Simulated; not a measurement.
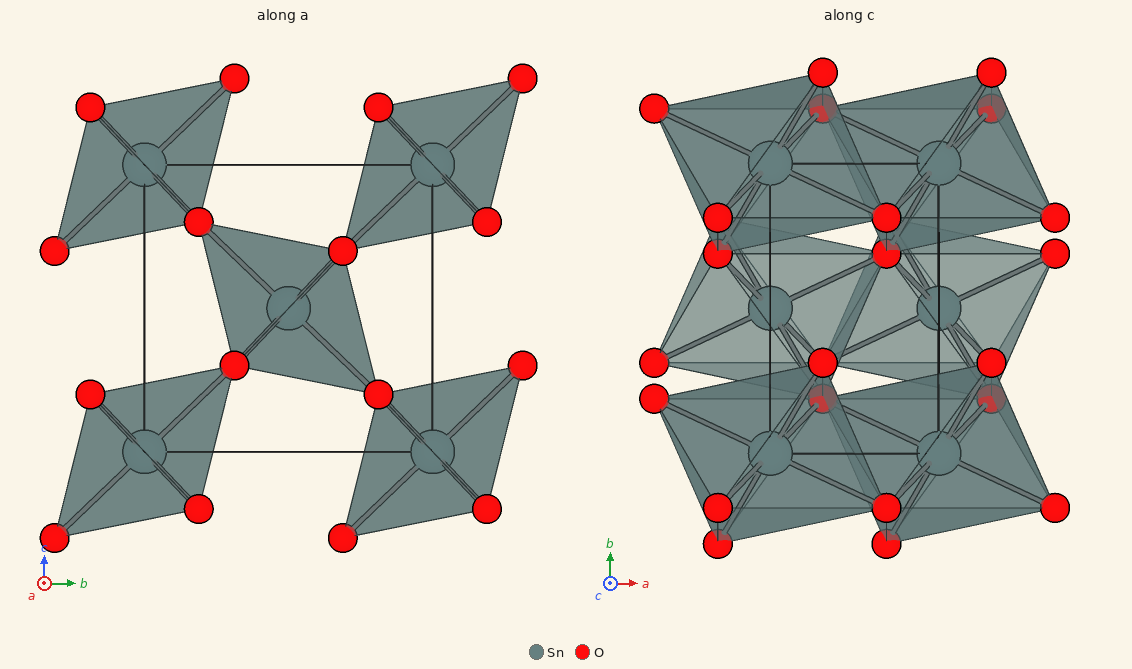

Polyhedral drawing of the structure, looking along the a axis and along the c axis. The lines enclose the conventional unit cell; boundary atoms appear with their images. Some atoms of the next cells are drawn as well.

SnO2, space group P2_1/c (No. 14), a = 3.25 Å, b = 4.83 Å, c = 5.57 Å, α = 90.00°, β = 120.38°, γ = 90.00°.

All computed values are from DFT PBE, scalar-relativistic, plane waves, PAW. Settings: a kinetic-energy cutoff of 420 eV, k-points about 0.24 Å⁻¹ apart, Gaussian smearing of 0.02 eV, no spin polarisation.

Question: Classify it as metallic or gapped, with the value.

Answer: A semiconductor at this level, with a gap of 0.65 eV on the k-mesh (the true edges may lie between mesh points, so the gap can be somewhat smaller).

The model was built from a structure listed in the Materials Project. Later steps of the study changed the cell or its atoms. The atoms were relaxed in a fixed cell with DFT PBE, scalar-relativistic, plane waves, PAW.

Time and hardware: the PBE relaxation behind this (6 atoms in its input) took 19 s on one thread of AMD EPYC 9R45 (Zen 5), with a peak memory of 0.54 GiB. The host was shared, so the time is rough. The program was a development build.
